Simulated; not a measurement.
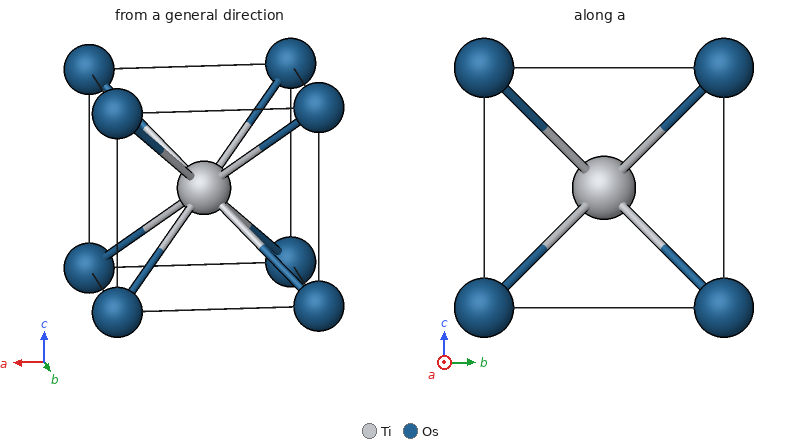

Drawn in the ball-and-stick manner and seen from a general direction and along the a axis. Lines trace the edges of the conventional unit cell.

Treated as bonds: Os–Ti up to 3.00 Å (cut-off distances).

### Count the atoms and give the formula.

TiOs. The cell holds 1 Ti, 1 Os, counting shared atoms by their share.

### State the lattice type.

Primitive cubic.

### Determine the space group.

Pm-3m (No. 221), with Ti on 1b and Os on 1a.

### What is the name of this structure type?

Caesium chloride (CsCl, B2) type.

### What is the coordination of Ti?

Each Ti has eight Os in a cubic arrangement. Not all metal-metal contacts are counted.

### What kind of network do the bonds form?

The bonds build a three-dimensional framework.

Starting structure: a structure as deposited in the Crystallography Open Database, with elements exchanged, so it need not be a known form of the compound. The structure drawn was relaxed with the program, DFT PBE, scalar-relativistic, plane waves, PAW.

Timing: the PBE cell relaxation behind this (2 atoms in its input) needed 6 s on one thread (processor not recorded). The program was a development build.
